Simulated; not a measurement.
Run report: LiHF2, GW calculation (part 1 of 2)

The run: GW calculation of LiHF2 (4 atoms in the cell). Method and program: G0W0 on PBE, plane waves, PAW, no spin polarisation.

The structure derives from a Materials Project entry. The geometry comes from this level: r2scan-rvv10. It belongs to a series of runs on one base structure; here: bands and screening cutoff.

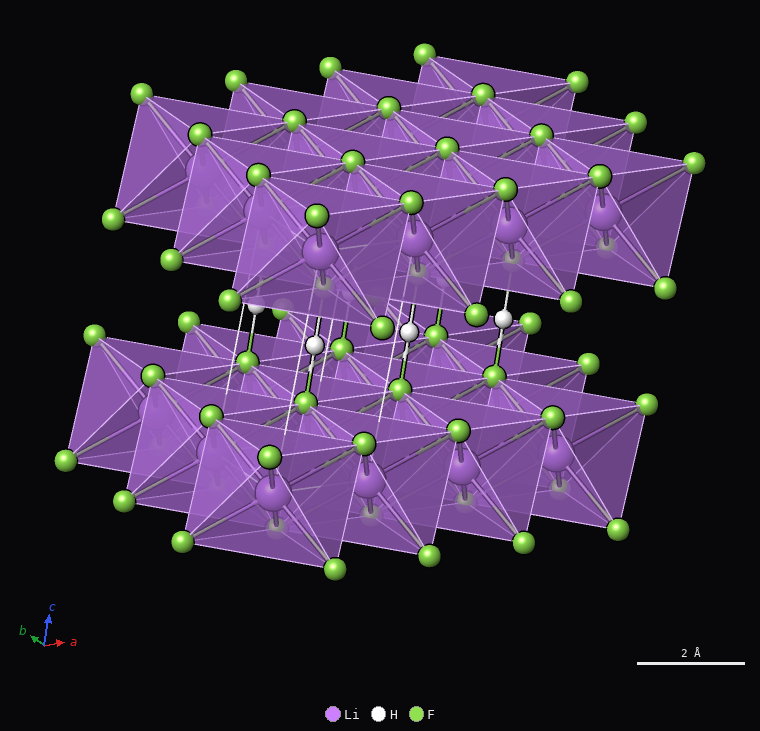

The input geometry (polyhedral view of the reduced cell, repeated 3 × 2 × 1, seen at an oblique angle; polyhedra are completed across the faces of the cell).

## Summary

- outcome: converged
- space group (tolerance 0.01 Å): R-3m (166)
- electrons treated: 18
- free energy: −1840.9791 eV
- Fermi energy: −0.765 eV
- gap on the k-point mesh: 8.46 eV
- quasiparticle gap on the mesh: 12.95 eV
- hardware: 2 threads of Intel Xeon (Granite Rapids), 128 GiB of memory available, shared host
- wall time: 6.9 min (CPU time 13 min)
- peak memory: 1.1 GiB

The GW levels are not extrapolated in basis or mesh.

## The input
```yaml
crystal:
  lattice:
    - [2.52911852, -1.4676188544, -0.2569565582]
    - [2.52911852, 1.4676188544, -0.2569565582]
    - [-2.9271904131, 0.0, 4.6845712252]
  atoms:
    - { symbol: Li, position: [0.0, 0.0, 0.0] }
    - { symbol: H, position: [0.0, 0.0, 0.5] }
    - { symbol: F, position: [0.1734010955, 0.1734010955, 0.7597943818] }
    - { symbol: F, position: [0.8265989045, 0.8265989045, 0.2402056182] }
kpoints:
  mp_grid: { grid: [6, 6, 4] }
hamiltonian:
  xc: pbe
scf:
  occupations: { method: fixed }
gw:
  n_empty_bands: 241
  ecut_chi: 220
  qp_bands: [v2, c2]
  qp_kpoints: band_edges
  screening: { model: contour_deformation }
```

Launched with:
```bash
dft run input.yaml --threads 2 --pin off --max-ram 2211MiB --backend cpu --events-out ev --progress --plain --runs-dir out
```

## What the program printed
```
Engine: dft, x86_64-unknown-linux-gnu
Pseudopotentials: kind: paw
Pseudopotential: Li, paw, valence charge 3, recommended cutoff 420 eV (normal), Li.paw
Pseudopotential: H, paw, valence charge 1, recommended cutoff 420 eV (normal), H.paw
Pseudopotential: F, paw, valence charge 7, recommended cutoff 420 eV (normal), F.paw
Functional definition: PBE
  parameter kappa = 0.804
  parameter beta = 0.06672455060314922
  exchange = pbe_x(kappa = kappa, mu = beta*pi^2/3)
  correlation = pbe_c(beta = beta)
Crystal: 4 atoms, lattice volume = 32.568 Å³
Basis set: ecut = 420 eV, 645 PW (Γ)
Bands: 13, of which v1, the nominal top of the filled ones, is band 9 counted from 1 (8 counted from 0)
Symmetry: 4 space group operations
Space group: C2/m (ITA 12), of the structure as read, at distance tolerance 3.2e-5 Å
k-points: 47 of 144
Non-local potential: Li, projectors of the file, l = 0: 3, l = 1: 2, l = 2: 1
Non-local potential: H, projectors of the file, l = 0: 2, l = 1: 1
Non-local potential: F, projectors of the file, l = 0: 2, l = 1: 2, l = 2: 1
PAW form: soft (Blöchl's): semilocal exchange-correlation on the pseudo side does not see the compensation charge
PAW one-centre angular grid: Li, 110 points (default); XC on 64 Gauss nodes
PAW one-centre angular grid: H, 110 points (default); XC on 64 Gauss nodes
PAW one-centre angular grid: F, 110 points (default); XC on 64 Gauss nodes
Initial density: superposition of atomic densities (neutral atoms: chi_scale 0, normalization atom), corrected by the library's trained network
Initial wavefunctions: pseudopotential atomic-orbital guess
Functional: x = pbe(κ = 0.804, μ = 0.2195149727645171), c = pbe(β = 0.06672455060314922)
SCF iter   1: F=—  HF=-1840.977637 eV  |F-HF|=—  |Δ(HF+E_count)|=         —  Δρ=1.29e-3  dr2=3.09e-4  ethr=1.77e-3  ⟨swp⟩=4.1  Hψ=2996  notcnv=0  defer=56
preconditioner: auto → none  [insulator: Δε(μ)=8.472 eV  Ē_g=21.267 eV  n_scr=2 (ndim 8)  ℏωp=26.0 eV  f_vac=0.091  ε∞_Penn≈2.5]
SCF iter   2: F=—  HF=-1840.978658 eV  |F-HF|=—  |Δ(HF+E_count)|=   1.02e-3  Δρ=6.42e-4  dr2=3.50e-5  ethr=1.72e-6  ⟨swp⟩=2.0  Hψ=1381  notcnv=0  defer=94
SCF iter   3: F=—  HF=-1840.979029 eV  |F-HF|=—  |Δ(HF+E_count)|=   3.71e-4  Δρ=2.40e-4  dr2=5.99e-6  ethr=1.95e-7  ⟨swp⟩=2.0  Hψ=1069  notcnv=0  defer=94
SCF iter   4: F=—  HF=-1840.979072 eV  |F-HF|=—  |Δ(HF+E_count)|=   4.26e-5  Δρ=9.23e-5  dr2=1.17e-6  ethr=3.33e-8  ⟨swp⟩=2.0  Hψ=1074  notcnv=0  defer=94
iter 5 did not close the SCF: its close was put off for the readings that it lacked (scf_convergence_deferred on its scf_iter line)
SCF iter   5: F=-1840.979073 eV  HF=-1840.979073 eV  |F-HF|=4.41e-8  |Δ(HF+E_count)|=   1.03e-6  Δρ=1.21e-5  dr2=2.44e-8  ethr=6.50e-9  ⟨swp⟩=2.0  Hψ=893  notcnv=0  defer=94
SCF iter   6: F=-1840.979073 eV  HF=-1840.979073 eV  |F-HF|=7.85e-10  |Δ(HF+E_count)|=   4.96e-8  Δρ=8.39e-7  dr2=9.36e-11  ethr=1.35e-10  ⟨swp⟩=4.0  Hψ=2731  notcnv=0
SCF 1 converged in 6 iterations: F = -1840.979073 eV  dr2 = 9.36e-11
  greatest PAW one-centre occupation: 1.000 electrons in one spin orbital (limit 2), on the Li atom at site 0 (counted from 0), in its partial waves of l = 0
```

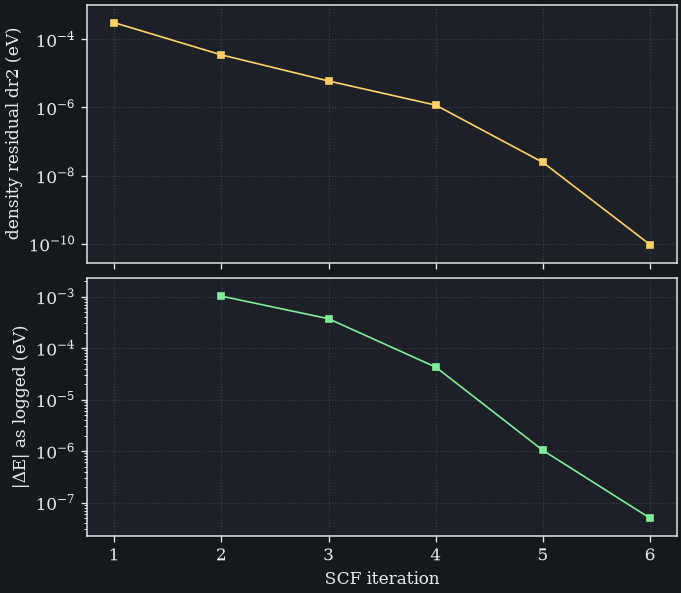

Convergence of the self-consistent field: density residual dr2 and size of the energy change against the SCF iteration. The residual falls at every step.

```
NSCF: frozen V_eff on 47 k-points
G₀W₀ screening: q 1/47
G₀W₀ screening: q 2/47 (q-point 4)
G₀W₀ screening: q 3/47 (q-point 5)
G₀W₀ screening: q 4/47 (q-point 6)
G₀W₀ screening: q 5/47 (q-point 7)
G₀W₀ screening: q 6/47 (q-point 8)
G₀W₀ screening: q 7/47 (q-point 9)
G₀W₀ screening: q 8/47 (q-point 10)
G₀W₀ screening: q 9/47 (q-point 11)
G₀W₀ screening: q 10/47 (q-point 13)
G₀W₀ screening: q 11/47 (q-point 19)
G₀W₀ screening: q 12/47 (q-point 20)
G₀W₀ screening: q 13/47 (q-point 21)
G₀W₀ screening: q 14/47 (q-point 22)
G₀W₀ screening: q 15/47 (q-point 23)
G₀W₀ screening: q 16/47 (q-point 24)
G₀W₀ screening: q 17/47 (q-point 25)
G₀W₀ screening: q 18/47 (q-point 26)
G₀W₀ screening: q 19/47 (q-point 27)
G₀W₀ screening: q 20/47 (q-point 28)
G₀W₀ screening: q 21/47 (q-point 29)
G₀W₀ screening: q 22/47 (q-point 30)
G₀W₀ screening: q 23/47 (q-point 32)
G₀W₀ screening: q 24/47 (q-point 38)
G₀W₀ screening: q 25/47 (q-point 39)
G₀W₀ screening: q 26/47 (q-point 40)
G₀W₀ screening: q 27/47 (q-point 41)
G₀W₀ screening: q 28/47 (q-point 43)
G₀W₀ screening: q 29/47 (q-point 2)
G₀W₀ screening: q 30/47 (q-point 12)
G₀W₀ screening: q 31/47 (q-point 14)
G₀W₀ screening: q 32/47 (q-point 15)
G₀W₀ screening: q 33/47 (q-point 16)
G₀W₀ screening: q 34/47 (q-point 17)
G₀W₀ screening: q 35/47 (q-point 18)
G₀W₀ screening: q 36/47 (q-point 31)
G₀W₀ screening: q 37/47 (q-point 33)
G₀W₀ screening: q 38/47 (q-point 34)
G₀W₀ screening: q 39/47 (q-point 35)
G₀W₀ screening: q 40/47 (q-point 36)
G₀W₀ screening: q 41/47 (q-point 37)
G₀W₀ screening: q 42/47
G₀W₀ screening: q 43/47 (q-point 44)
G₀W₀ screening: q 44/47 (q-point 46)
G₀W₀ screening: q 45/47 (q-point 3)
G₀W₀ screening: q 46/47 (q-point 45)
G₀W₀ screening: q 47/47
G₀W₀ self-energy: k 1/45
G₀W₀ self-energy: k 2/45
G₀W₀ self-energy: k 3/45
G₀W₀ self-energy: k 4/45
G₀W₀ self-energy: k 5/45
G₀W₀ self-energy: k 6/45
G₀W₀ self-energy: k 7/45
G₀W₀ self-energy: k 8/45
G₀W₀ self-energy: k 9/45
G₀W₀ self-energy: k 10/45
G₀W₀ self-energy: k 11/45
G₀W₀ self-energy: k 12/45
G₀W₀ self-energy: k 13/45
G₀W₀ self-energy: k 14/45
G₀W₀ self-energy: k 15/45
G₀W₀ self-energy: k 16/45
G₀W₀ self-energy: k 17/45
G₀W₀ self-energy: k 18/45
G₀W₀ self-energy: k 19/45
G₀W₀ self-energy: k 20/45
G₀W₀ self-energy: k 21/45
G₀W₀ self-energy: k 22/45
G₀W₀ self-energy: k 23/45
G₀W₀ self-energy: k 24/45
G₀W₀ self-energy: k 25/45
G₀W₀ self-energy: k 26/45
G₀W₀ self-energy: k 27/45
G₀W₀ self-energy: k 28/45
G₀W₀ self-energy: k 29/45
G₀W₀ self-energy: k 30/45
G₀W₀ self-energy: k 31/45
G₀W₀ self-energy: k 32/45
G₀W₀ self-energy: k 33/45
G₀W₀ self-energy: k 34/45
G₀W₀ self-energy: k 35/45
G₀W₀ self-energy: k 36/45
G₀W₀ self-energy: k 37/45
G₀W₀ self-energy: k 38/45
G₀W₀ self-energy: k 39/45
G₀W₀ self-energy: k 40/45
G₀W₀ self-energy: k 41/45
G₀W₀ self-energy: k 42/45
G₀W₀ self-energy: k 43/45
G₀W₀ self-energy: k 44/45
G₀W₀ self-energy: k 45/45
NSCF: frozen V_eff on 1 k-points
NSCF: frozen V_eff on 1 k-points
NSCF: frozen V_eff on 1 k-points
SCF converged after 6 iterations
Free energy (F): -1840.979073 eV
Harris-Foulkes:  -1840.979073 eV  (|F-HF|=7.85e-10)
Internal energy: -1840.979073 eV  (E = F + TS)
E sigma→0 (E₀):  -1840.979073 eV
Fermi energy:    -0.765208 eV
--- Per-component energies (eV) ---
  E_band       = -196.360561
  E_kinetic    = 450.818250
  E_local      = -1354.244327  (includes V_loc(G=0)·N_el)
  E_nonlocal   = 115.581969
  E_hartree    = 484.443642
  E_xc         = -180.189953
  E_vxc        = -231.161989  (∫ρ·V_xc dr)
  E_paw        = -423.261467  (= ΣΔE_a)
  E_vpaw       = -146.245234  (= ΣTr[D̂ρ^β])
  E_aug_tail   = 0.003505  (compensation charges beyond the density's cutoff)
  E_ewald      = -934.130693
  E_smearing   = -0.000000  (= −TS)
  E_closure    = 0.000000  (closes the sum)
  Σ components = -1840.979073   (vs F -1840.979073, Δ=0.00e0)
--- Band table (eV; the first three rows and the last of 47) ---
  k-point 0: bands = ["-41.2535", "-21.8945", "-20.4125", "-6.5497", "-1.1705", "-1.1705", "-1.0344", "-0.9657", "-0.9655", "7.6990", "12.4638", "16.4924", "17.8851"]
  k-point 1: bands = ["-41.2534", "-21.7881", "-20.5654", "-6.0811", "-1.7292", "-1.2859", "-1.2858", "-0.8430", "-0.8430", "8.2115", "11.9545", "16.1512", "19.2896"]
  k-point 2: bands = ["-41.2533", "-21.6488", "-20.7503", "-5.4420", "-2.5687", "-1.3577", "-1.3574", "-0.7654", "-0.7652", "8.6713", "11.7814", "15.3759", "19.2346"]
  k-point 46: bands = ["-41.2234", "-21.5630", "-20.2694", "-6.0412", "-3.2717", "-2.2554", "-1.5066", "-1.3906", "-1.2735", "11.1474", "13.3315", "15.8420", "17.5281"]
--- G₀W₀: contour deformation, 6 samples at zero and on the imaginary axis and 3 off it, 144 q-points, 241 empty bands' worth ---
  eigenvalues of the whole cell's RPA ε∞ on this k-mesh (on a slab, of 1 + 4πα/V) = 1.7725, 1.7725, 2.0516; static W/v taken at q = 0 is 0.539467
  gw.qp_kpoints: band_edges: 45 of 47 stored k-points solved, in 1 pass; an edge of the gap read off the rows below is read off those points alone
    valence top: of the k-points left out ik 36 came nearest to being solved in a further pass, in band 8 (counted from 1, as in the quasiparticle table): it holds the edge there only if its correction is more favourable than any solved in that band by at least 0.403 eV; those differ by 0.368 eV
    conduction bottom: of the k-points left out ik 36 came nearest to being solved in a further pass, in band 10 (counted from 1, as in the quasiparticle table): it holds the edge there only if its correction is more favourable than any solved in that band by at least 2.463 eV; those differ by 0.718 eV
    ik  band        ε_KS         Σx   Σc(E_QP)       V_xc       Z   E_QP_lin       E_QP  E_QP is
     0     8     -0.9657   -32.3331     5.1066   -24.1882  0.8207    -4.0732    -4.0041  root
     0     9     -0.9655   -32.3336     5.1068   -24.1885  0.8207    -4.0730    -4.0039  root
     0    10      7.6990    -6.8071    -3.0060   -11.2981  0.8966     9.1918     9.1841  root
     0    11     12.4638    -4.0182    -3.4320    -9.0939  0.8982    14.1190    14.1075  root
     1     8     -0.8430   -32.4329     5.0920   -24.3282  0.8210    -3.9229    -3.8557  root
     1     9     -0.8430   -32.4329     5.0920   -24.3282  0.8210    -3.9229    -3.8557  root
     1    10      8.2115    -6.7136    -2.9991   -11.2163  0.8952     9.7231     9.7150  root
     1    11     11.9545    -5.3510    -3.4067   -10.4511  0.8942    13.6602    13.6479  root
     2     8     -0.7654   -32.5077     5.0852   -24.4233  0.8212    -3.8308    -3.7646  root
     2     9     -0.7652   -32.5078     5.0850   -24.4235  0.8212    -3.8307    -3.7645  root
     2    10      8.6713    -5.8365    -3.0345   -10.3517  0.8964    10.1600    10.1520  root
     2    11     11.7814    -7.5346    -3.3857   -12.7438  0.8863    13.6197    13.6048  root
     3     8     -1.1045   -31.9928     4.5519   -24.5533  0.8270    -4.0482    -3.9921  root
     3     9     -0.8964   -32.4023     5.1002   -24.2795  0.8209    -3.9870    -3.9190  root
     3    10      8.6305    -7.6176    -2.9904   -12.2156  0.8915    10.2476    10.2381  root
     3    11     13.0974    -4.8253    -3.4598   -10.0240  0.8930    14.8499    14.8362  root
     4     8     -1.1923   -31.8077     5.0436   -23.6935  0.8215    -4.3345    -4.2629  root
     4     9     -0.7797   -32.5220     5.0919   -24.4250  0.8211    -3.8513    -3.7848  root
     4    10      9.3405    -7.0826    -3.0052   -11.6931  0.8908    10.9556    10.9457  root
     4    11     12.3498    -6.8934    -3.4308   -12.1644  0.8867    14.2055    14.1900  root
     5     8     -1.0485   -32.0397     5.0455   -23.9471  0.8216    -4.1652    -4.0956  root
     5     9     -0.8926   -32.3366     5.0896   -24.2265  0.8210    -3.9812    -3.9132  root
     5    10      9.3090    -6.7707    -3.0217   -11.3785  0.8920    10.9047    10.8951  root
     5    11     12.3791    -7.2712    -3.4242   -12.5635  0.8851    14.2632    14.2471  root
     6     8     -1.2010   -31.8175     4.6038   -24.2905  0.8264    -4.1829    -4.1242  root
     6     9     -1.1277   -32.0404     5.1009   -23.8717  0.8207    -4.2671    -4.1955  root
     6    10      8.6173    -7.4015    -3.0025   -11.9995  0.8922    10.2222    10.2129  root
     6    11     13.0576    -5.1343    -3.4538   -10.3466  0.8918    14.8302    14.8161  root
     7     8     -1.5161   -31.3691     4.4971   -23.9281  0.8275    -4.5198    -4.4601  root
     7     9     -0.8956   -32.3780     5.0994   -24.2492  0.8209    -3.9934    -3.9250  root
     7    10     10.8631    -8.2836    -3.1275   -13.2545  0.8832    12.7209    12.7065  root
     7    11     13.5640    -5.3084    -3.4888   -10.5645  0.8895    15.3459    15.3312  root
     8     8     -1.5709   -31.2631     4.8364   -23.3496  0.8236    -4.7193    -4.6480  root
     8     9     -0.9068   -32.3441     5.0970   -24.2167  0.8209    -4.0058    -3.9372  root
     8    10     11.1287    -6.7266    -3.1279   -11.5502  0.8882    12.8366    12.8245  root
     8    11     13.2461    -7.6814    -3.5121   -13.1952  0.8799    15.2676    15.2478  root
     9     8     -1.3976   -31.5884     4.6153   -24.0094  0.8262    -4.4228    -4.3613  root
     9     9     -1.1828   -31.9546     5.1007   -23.7861  0.8206    -4.3227    -4.2506  root
     9    10     10.3509    -6.8241    -3.1668   -11.7006  0.8904    12.0723    12.0606  root
     9    11     13.7568    -6.7587    -3.4410   -12.0827  0.8820    15.6574    15.6398  root
```
